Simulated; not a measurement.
**Single-point calculation of Sr2RuO4 (part 1 of 2)**

System: Sr2RuO4 (I4/mmm, 14 atoms in the cell).
Method: DFT PBE+U, scalar-relativistic, plane waves, PAW, Ueff = 2.5 eV on Ru d, spin-polarised.

The structure derives from an entry of the Crystallography Open Database. Figures and captions count atoms from 1; the log counts them from 0 in places.

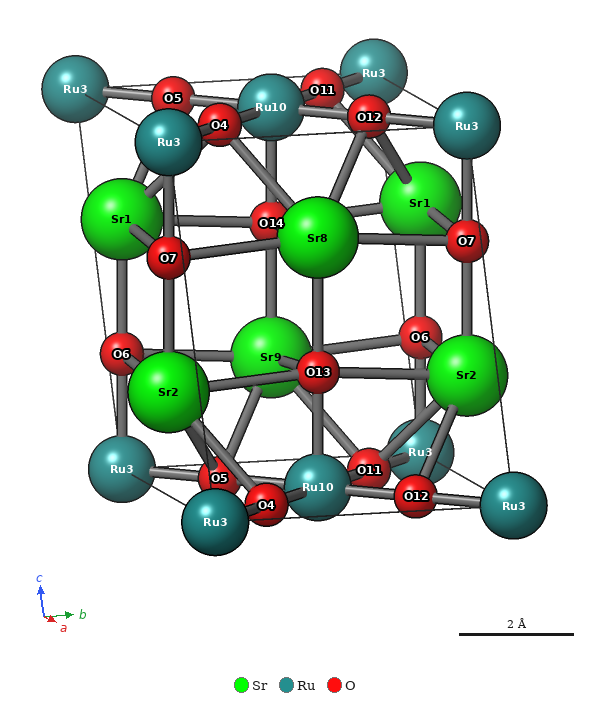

Figure 1. The structure as given in the input (ball-and-stick view of the reduced cell, seen slightly off an axis; atoms are numbered from 1 in the order of the input).

## Input
```yaml
crystal:
  lattice:
    - [1.9419531039, -1.9419531039, -6.308861425]
    - [1.9419531039, -1.9419531039, 6.308861425]
    - [-3.8839062077, -3.8839062077, 0.0]
  atoms:
    - { symbol: Sr, position: [-0.3534141151, 0.3534141151, 0.0] }
    - { symbol: Sr, position: [-0.6465858849, 0.6465858849, 0.0] }
    - { symbol: Ru, position: [0.0, 0.0, 0.0], spin: 2.0 }
    - { symbol: O, position: [-0.25, -0.25, -0.25] }
    - { symbol: O, position: [0.25, 0.25, -0.25] }
    - { symbol: O, position: [-0.1631828984, 0.1631828984, 0.0] }
    - { symbol: O, position: [-0.8368171016, 0.8368171016, 0.0] }
    - { symbol: Sr, position: [0.1465858849, 0.8534141151, 0.5] }
    - { symbol: Sr, position: [-0.1465858849, 1.1465858849, 0.5] }
    - { symbol: Ru, position: [0.5, 0.5, 0.5], spin: -2.0 }
    - { symbol: O, position: [0.25, 0.25, 0.25] }
    - { symbol: O, position: [0.75, 0.75, 0.25] }
    - { symbol: O, position: [0.3368171016, 0.6631828984, 0.5] }
    - { symbol: O, position: [-0.3368171016, 1.3368171016, 0.5] }
basis:
  ecutwfc: 420
  ecutrho_ratio: 4
kpoints:
  mp_grid: { grid: [4, 4, 4] }
hamiltonian:
  xc: pbe
  hubbard: { sites: [{ species: Ru, l: d, u_eff: 2.5 }] }
scf:
  occupations: { method: gaussian, width: 0.05 }
  lower_state_search: "off"
output:
  forces: true
  stress: true
  eigenvalues: true
  populations: true
  hubbard: { sites: [{ species: Ru, l: d }] }
magnetization:
  spin_polarized: true
checkpoint:
  read: start.run
  write: ck
  compress: false
  write_wavefunctions: false
  write_every: 100000
```

Command:
```bash
dft run input.yaml --threads 4 --pin off --max-ram 10240MiB --backend cpu --events-out ev --progress --plain --runs-dir out
```

## Log
```
checkpoint.read: the saved state is not known to keep all of this run's symmetry; the run is made under 2 of its 8 symmetry operations, on 36 k-points of its mesh in the place of 21
Sr: projections on atomic orbitals take those of the free atom [Ar 3d10] 4s2 4p6 5s2, of charge +0.00 (hamiltonian.pseudopotentials.projection_atoms); the dataset's partial waves leave at most 2.8e-6 of an orbital's norm unspanned inside its sphere
Ru: projections on atomic orbitals take those of the free atom [Ar 3d10] 4s2 4p6 4d7 5s1, of charge +0.00 (hamiltonian.pseudopotentials.projection_atoms); the dataset's partial waves leave at most 8.1e-6 of an orbital's norm unspanned inside its sphere
O: projections on atomic orbitals take those of the free atom [He] 2s2 2p4, of charge +0.00 (hamiltonian.pseudopotentials.projection_atoms); the dataset's partial waves leave at most 1.9e-8 of an orbital's norm unspanned inside its sphere
Engine: dft, aarch64-unknown-linux-gnu
Pseudopotentials: kind: paw
Pseudopotential: Sr, paw, valence charge 10, recommended cutoff 420 eV (normal), Sr.paw
Pseudopotential: Ru, paw, valence charge 16, recommended cutoff 420 eV (normal), Ru.paw
Pseudopotential: O, paw, valence charge 6, recommended cutoff 420 eV (normal), O.paw
Functional definition: PBE
  parameter kappa = 0.804
  parameter beta = 0.06672455060314922
  exchange = pbe_x(kappa = kappa, mu = beta*pi^2/3)
  correlation = pbe_c(beta = beta)
Crystal: 14 atoms, lattice volume = 190.335 Å³
Basis set: ecut = 420 eV, 3739 PW (Γ), exchange–correlation on 96×96×80 points (8 copies of the dense FFT grid, shifted against one another)
Bands: 76, of which v1, the nominal top of the filled ones, is band 60 counted from 1 (59 counted from 0)
Symmetry: 2 space group operations
k-points: 36 of 64
Non-local potential: Sr, projectors of the file, l = 0: 3, l = 1: 2, l = 2: 2
Non-local potential: Ru, projectors of the file, l = 0: 3, l = 1: 2, l = 2: 2, l = 3: 1
Non-local potential: O, projectors of the file, l = 0: 2, l = 1: 2, l = 2: 1
PAW form: soft (Blöchl's): semilocal exchange-correlation on the pseudo side does not see the compensation charge
PAW one-centre angular grid: Sr, 110 points (default); XC on 64 Gauss nodes
PAW one-centre angular grid: Ru, 590 points (default); XC on 64 Gauss nodes
PAW one-centre angular grid: O, 110 points (default); XC on 64 Gauss nodes
Initial density: read from a saved state, or passed on in memory by an earlier SCF of this step, an earlier step, the calling program or the single point that the run made first
Stability of the state it starts from, as read at its close in the collinear treatment: could not be told (lowest Ritz value 0.023 of the free energy's curvature over one without interaction, by its minimisation under the symmetry group of the SCF that read it); nothing settles its magnetic order
Starting moments: Σ|m| = 4 μB on 2 of 14 sites; this step starts from the density that it was given
Initial wavefunctions: pseudopotential atomic-orbital guess
Functional: x = pbe(κ = 0.804, μ = 0.2195149727645171), c = pbe(β = 0.06672455060314922)
iter 1 solved again at ethr=9.75e-7 eV; its pass at ethr=3.10e-3 eV (dr2=1.17e-3 eV) is discarded
SCF iter   1: F=—  HF=-30478.787035 eV  |F-HF|=—  |Δ(HF+E_count)|=         —  Δρ=2.43e-4 (↑2.43e-4 ↓2.43e-4)  dr2=1.01e-4  dr2_m=7.22e-5  M=0.000 μB ∫|m|=3.313 μB  β_m=0.30  ethr=9.75e-7  ⟨swp⟩=4.7  Hψ=41741  notcnv=0  defer=1
preconditioner: auto → Resta (q_TF=auto, 2.526 Å⁻¹)  ε∞=4.7  [insulator: Δε(μ)=0.303 eV  Ē_g=13.665 eV  σ=0.050 eV  W_gap=1.00  n_scr=50 (ndim 8)  ℏωp=26.4 eV  f_vac=0.017  D(μ)=0.00/eV (n_scr^D=0)  ε∞_Penn≈4.7]
spin=Collinear: Resta preconditioning applied to the charge; magnetization (m = ρ↑ − ρ↓) channel mixes plain (no charge-response kernel on spin).
SCF iter   2: F=—  HF=-30478.787054 eV  |F-HF|=—  |Δ(HF+E_count)|=   1.91e-5  Δρ=1.89e-4 (↑1.89e-4 ↓1.89e-4)  dr2=1.26e-5  dr2_m=5.23e-5  M=0.000 μB ∫|m|=3.315 μB  β_m=0.55  ethr=8.40e-8  ⟨swp⟩=2.0  Hψ=8306  notcnv=0  defer=1
SCF iter   3: F=—  HF=-30478.787039 eV  |F-HF|=—  |Δ(HF+E_count)|=   1.47e-5  Δρ=1.08e-4 (↑1.08e-4 ↓1.08e-4)  dr2=5.69e-6  dr2_m=1.75e-5  M=0.000 μB ∫|m|=3.318 μB  β_m=0.78  ethr=1.05e-8  ⟨swp⟩=2.0  Hψ=9740  notcnv=0  defer=1
SCF iter   4: F=—  HF=-30478.787066 eV  |F-HF|=—  |Δ(HF+E_count)|=   2.67e-5  Δρ=1.83e-5 (↑1.83e-5 ↓1.82e-5)  dr2=1.15e-6  dr2_m=1.99e-7  M=-0.000 μB ∫|m|=3.323 μB  β_m=0.84  ethr=4.75e-9  ⟨swp⟩=2.0  Hψ=9780  notcnv=0  defer=1
SCF iter   5: F=—  HF=-30478.787066 eV  |F-HF|=—  |Δ(HF+E_count)|=   3.88e-8  Δρ=7.14e-6 (↑7.02e-6 ↓7.14e-6)  dr2=2.16e-7  dr2_m=2.55e-8  M=0.000 μB ∫|m|=3.323 μB  β_m=0.84  ethr=9.57e-10  ⟨swp⟩=2.0  Hψ=9706  notcnv=0  defer=1
iter 6 did not close the SCF: its close was put off for a magnetic moment that had not settled (scf_convergence_deferred on its scf_iter line)
SCF iter   6: F=-30478.787066 eV  HF=-30478.787066 eV  |F-HF|=5.47e-8  |Δ(HF+E_count)|=   1.61e-8  Δρ=4.52e-6 (↑4.50e-6 ↓4.52e-6)  dr2=8.57e-8  dr2_m=8.73e-9  M=-0.000 μB ∫|m|=3.323 μB  β_m=0.81  ethr=8.33e-11  ⟨swp⟩=9.3  Hψ=23111  notcnv=0
SCF iter   7: F=-30478.787066 eV  HF=-30478.787066 eV  |F-HF|=1.00e-9  |Δ(HF+E_count)|=  1.75e-10  Δρ=2.57e-6 (↑2.48e-6 ↓2.57e-6)  dr2=1.27e-8  dr2_m=5.47e-9  M=0.000 μB ∫|m|=3.323 μB  ethr=7.14e-11  ⟨swp⟩=2.0  Hψ=18867  notcnv=0
SCF 1 converged in 7 iterations: F = -30478.787066 eV  dr2 = 1.27e-8
  greatest PAW one-centre occupation: 0.999 electrons in one spin orbital (limit 2), on the Ru atom at site 2 (counted from 0), in its partial waves of l = 0
SCF converged after 7 iterations
Magnetization: 0.0000 μB (60.0000 up, 60.0000 down)
Absolute magnetization: 3.3272 μB (∫|ρ↑−ρ↓|, with the PAW one-centre terms)
Spin contamination: 1.7470 ħ² per cell (⟨S²⟩ above its minimum at these occupations)
Per-site moments (μB) at R_I (Å): [(-0.00033030518185883987, 0.990117467517293), (-0.0003303051818588235, 0.990117467517293), (0.9059349766543827, 0.8010556553484375), (0.09452871504246671, 0.8010556553484376), (-0.09452922293572645, 0.8010556553484375), (0.023270277488984522, 0.8493360916717495), (0.023270277488984505, 0.8493360916717495), (0.00033028289506581036, 0.9901174675172929), (0.000330282895065747, 0.990117467517293), (-0.9059345148678618, 0.8010556553484375), (0.09452871504246677, 0.8010556553484376), (-0.0945292229357265, 0.8010556553484375), (-0.023270189647456814, 0.8493360916717496), (-0.023270189647456932, 0.8493360916717498)]
Free energy (F): -30478.787066 eV
Harris-Foulkes:  -30478.787066 eV  (|F-HF|=1.00e-9)
Internal energy: -30478.787066 eV  (E = F + TS)
E sigma→0 (E₀):  -30478.787066 eV
Entropy (-TS):   -0.000000 eV (-0.000 meV/atom)
Fermi energy:    11.447821 eV
--- Per-component energies (eV) ---
  E_band       = -612.742774
  E_kinetic    = 3415.148586
  E_local      = -9890.278508  (includes V_loc(G=0)·N_el)
  E_nonlocal   = 1880.906736
  E_hartree    = 3382.448492
  E_xc         = -1669.690773
  E_vxc        = -1886.637723  (∫ρ·V_xc dr)
  E_hubbard    = 3.903106  (on-site DFT+U / exact-exchange correction)
  E_vhub       = -8.027437  (the Hubbard potential's part of the band-sum identity)
  E_paw        = -18963.388298  (= ΣΔE_a)
  E_vpaw       = -888.767997  (= ΣTr[D̂ρ^β])
  E_aug_tail   = 0.019116  (compensation charges beyond the density's cutoff)
  E_ewald      = -8637.855521
  E_smearing   = -0.000000  (= −TS)
  E_closure    = 0.000000  (closes the sum)
  Σ components = -30478.787066   (vs F -30478.787066, Δ=0.00e0)
--- Forces (eV/Å), atoms counted from 1 ---
  atom   1  Sr    -0.00017128     0.00004597    -0.14047350
  atom   2  Sr     0.00017128    -0.00004597     0.14047350
  atom   3  Ru     0.00000000     0.00000000     0.00000000
  atom   4  O      0.00101188    -1.09541976    -0.00022343
  atom   5  O      1.09540946    -0.00100980    -0.00021896
  atom   6  O      0.00000958    -0.00019822     0.09141693
  atom   7  O     -0.00000958     0.00019822    -0.09141693
  atom   8  Sr    -0.00004260     0.00017222    -0.14047299
  atom   9  Sr     0.00004260    -0.00017222     0.14047299
  atom  10  Ru     0.00000000     0.00000000     0.00000000
  atom  11  O     -0.00101188     1.09541976     0.00022343
  atom  12  O     -1.09540946     0.00100980     0.00021896
  atom  13  O      0.00019433    -0.00000982     0.09142365
  atom  14  O     -0.00019433     0.00000982    -0.09142365
  max |Σ_I F_I| component: 4.27e-17 eV/Å
--- Stress (GPa, compression-positive) ---
        4.212099       0.001206       0.001417
        0.001206       4.212125      -0.001446
        0.001425      -0.001454       5.340950
  P = ⅓ Tr σ = 4.5884 GPa (45.884 kbar)
--- Band table (eV; the first three rows and the last of 72) ---
```

Timing: the PBE+U single point behind this (14 atoms in its input) took 48 s of wall time on 4 threads of Arm Neoverse N1, with a peak memory of 1.4 GiB. The host was shared, so the time is rough. The program was a development build.
